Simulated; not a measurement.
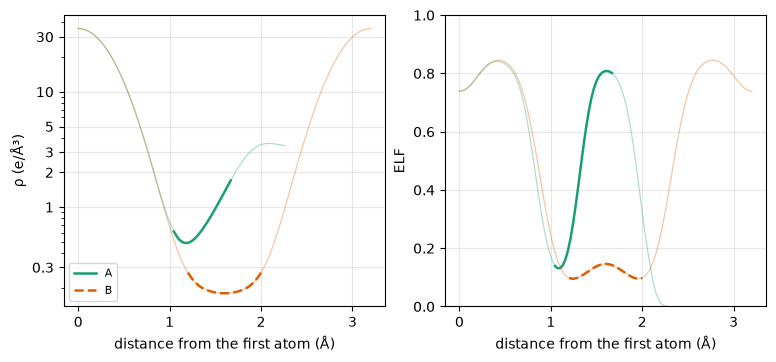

The picture shows: HfN. Valence charge density (pseudo) and ELF along straight lines between neighbouring atoms. Thin, pale parts lie inside the atomic spheres.

Space group Fm-3m; a structure from a database of computed crystals, not necessarily the ambient phase; computed without spin polarisation.

These are results of an electronic-structure code, DFT r2SCAN, scalar-relativistic, plane waves, PAW, not measurements.

Core electrons are frozen (PAW), and the valence fields are smoothed inside the atomic spheres.

Input

```
crystal:
  lattice:
    - [0.0, 2.2558601243, 2.2558601243]
    - [2.2558601243, 0.0, 2.2558601243]
    - [2.2558601243, 2.2558601243, 0.0]
  atoms:
    - { symbol: Hf, position: [0.0, 0.0, 0.0] }
    - { symbol: "N", position: [0.5, 0.5, 0.5] }
basis:
  ecutwfc: 500
kpoints:
  mp_grid: { grid: [16, 16, 16] }
hamiltonian:
  xc: r2scan
scf:
  occupations: { method: gaussian, width: 0.1 }
output:
  forces: true
  stress: true
  eigenvalues: true
  write_density: true
  write_potential: true
  elf: true
  volumetric_format: npy
relax:
  adjacent_minimum: "off"
  f_tol: 0.005
  max_steps: 80
  cell: { stress_tol: 0.05 }
```

Command:

```sh
dft run input.yaml --threads 1 --pin off --max-ram 2560MiB --backend cpu --events-out ev --progress --plain --runs-dir out
```

Below, planes, directions and counts refer to the conventional cell (a = 4.53 Å, b = 4.53 Å, c = 4.53 Å, α = 90.00°, β = 90.00°, γ = 90.00°).

The fields are those of the relaxed geometry.

> Which curve belongs to which contact (Hf–Hf and Hf–N)? The first atom named is at distance zero.

Curve A: Hf–N (2.26 Å): the density is about 0.5 e/Å³ at the midpoint; the ELF peaks at about 0.80 in the valence shell of N, 0.7 Å from its nucleus, and is about 0.15 at the midpoint: no localised pair shows between them. Curve B: Hf–Hf (3.20 Å): ρ is about 0.18 e/Å³ halfway; the ELF is about 0.15 at the midpoint; no localised pair shows between them.

Timing: a run of the r2SCAN cell relaxation behind this (2 atoms in its input) needed 35 s of wall time on one thread of Intel Xeon Platinum 8259CL (Skylake/Cascade Lake), with a peak memory of 0.51 GiB. The host was shared, so the time is rough. The program was a development build.
